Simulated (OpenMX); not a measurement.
## Energy of MgSe along an even scaling of the cell

System: MgSe (F-43m, 2 atoms in the cell).
Method: Kohn-Sham DFT of a periodic cell, PBE, OpenMX 2013 PBE set, no spin polarisation (OpenMX 3.8.5).

The 7 runs differ only in the geometry, by an even scaling of the cell at fixed fractional positions. The structure derives from a Materials Project entry.

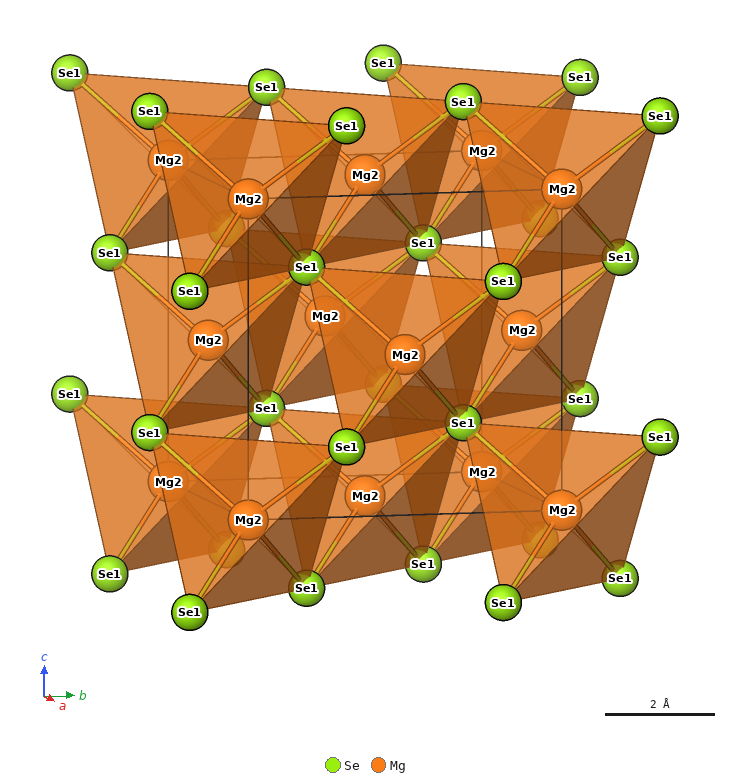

Figure 1. The structure of run 4 (polyhedral view of the cell 4 times as large as that of the calculation, set on its symmetry axes, seen slightly off an axis; polyhedra are completed across the faces of the cell; atoms are numbered from 1 in the order of the input).

**Input of run 4**
```
System.CurrrentDirectory             ./
System.Name                          MgSe
DATA.PATH                            ./DFT_DATA13
level.of.stdout                      1
level.of.fileout                     0
Species.Number                       2
<Definition.of.Atomic.Species
  Se  Se7.0-s3p2d2           Se_PBE13
  Mg  Mg7.0-s3p2d1           Mg_PBE13
Definition.of.Atomic.Species>

Atoms.Number                         2
Atoms.SpeciesAndCoordinates.Unit     FRAC
<Atoms.SpeciesAndCoordinates
    1  Se    0.7500000000    0.7500000000    0.7500000000   3.000  3.000
    2  Mg    0.0000000000    0.0000000000    0.0000000000   4.000  4.000
Atoms.SpeciesAndCoordinates>

Atoms.UnitVectors.Unit               Ang
<Atoms.UnitVectors
     0.0000000000    2.9689276942    2.9689276942
     2.9689276942    0.0000000000    2.9689276942
     2.9689276942    2.9689276942    0.0000000000
Atoms.UnitVectors>

scf.XcType                           GGA-PBE
scf.SpinPolarization                 off
scf.ElectronicTemperature            580.226
scf.energycutoff                     500.0
scf.maxIter                          100
scf.EigenvalueSolver                 band
scf.Kgrid                            9 9 9
scf.Mixing.Type                      rmm-diisk
scf.Init.Mixing.Weight               0.05
scf.Min.Mixing.Weight                0.001
scf.Max.Mixing.Weight                0.3
scf.Mixing.History                   25
scf.Mixing.StartPulay                8
scf.criterion                        1.0e-8
scf.stress.tensor                    on
MD.Type                              nomd
```

Command:
```bash
openmx MgSe.dat -nt 1 > MgSe.std
```

Lattice vectors (Å) and fractional positions of run 4:
```
   0.000000    2.968928    2.968928
   2.968928    0.000000    2.968928
   2.968928    2.968928    0.000000
Se  0.750000  0.750000  0.750000
Mg  0.000000  0.000000  0.000000
```

Run 3 has the same physical settings and fractional positions; its lattice vectors (Å) are:
```
   0.000000    2.949001    2.949001
   2.949001    0.000000    2.949001
   2.949001    2.949001    0.000000
```

**Results, with one run withheld**

```tsv
run	volume per atom (Å³)	free energy per atom, from the lowest run given (meV)	gap on the mesh (eV)
1	24.600	45.97	3.25
2	25.123	29.32	3.13
3	25.646	?	?
4	26.170	8.08	2.90
5	26.693	2.51	2.79
6	27.216	0.00	2.68
7	27.740	0.32	2.57
```

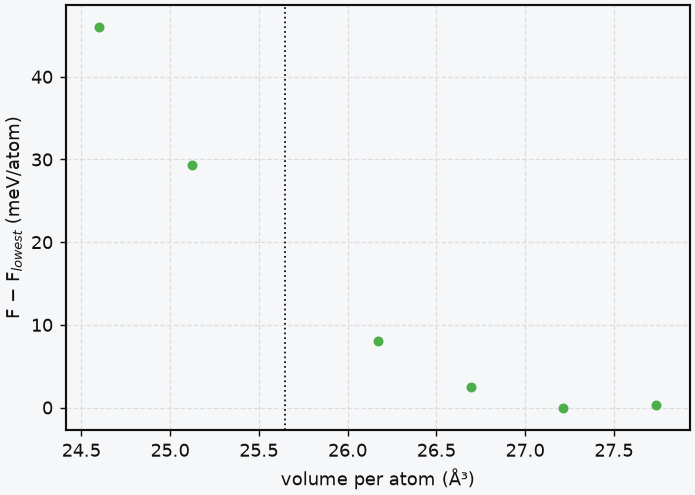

Figure 2. Free energy per atom of the runs given; the dotted line marks run 3.

What should run 3 give?

A cubic polynomial in V^(−2/3) (the Birch–Murnaghan form), fitted to the 6 runs given, misses them by at most 0.06 meV per atom. With x = V^(−2/3) − 0.11331 Å⁻², it reads F = 7.38 + 4511.1 x + 6.7595e+05 x² + 5.6815e+05 x³ (meV per atom). At run 3 it gives 16.86 meV per atom, and the run itself gives 16.82. The fit has its minimum at 27.425 Å³ per atom, where V d²F/dV² gives 42.1 GPa: the bulk modulus at this level, since symmetry fixes the shape and the positions. The gap on the mesh goes, without turning, from 3.25 eV in run 1 to 2.57 eV in run 7; run 3 has 3.01 eV. These are gaps of this functional on this mesh, which can miss the band edges; they aren't the measured gap.

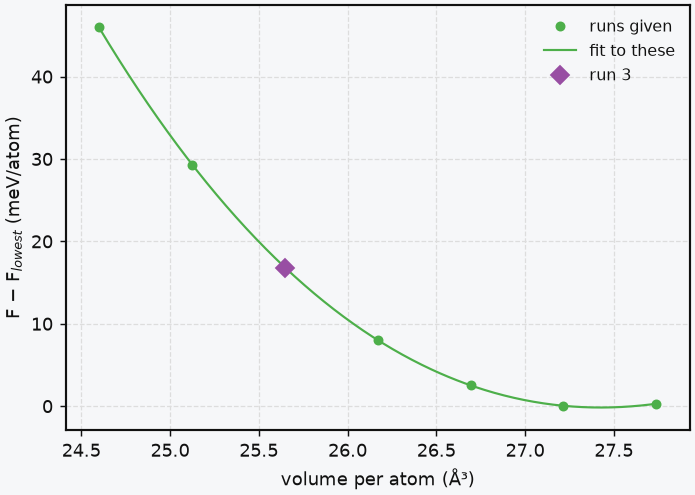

Figure 3. The fit and the withheld run.

**Some lines of the output (run 3)**
```
[...]
  Cell_Volume =    346.139722524834 (Bohr^3)
        Total energy (Hartree) at MD = 1
   kloop=0
   kloop=1
   kloop=364
```

Notes: With a small basis of atomic orbitals these values can differ much from converged plane-wave results.

Cost: 7 timed runs behind this (PBE single point; inputs of 2 atoms) needed 75 s to 1.7 min of wall time each (median 89 s), on one thread of Arm Neoverse N1. The hosts were shared with other jobs.
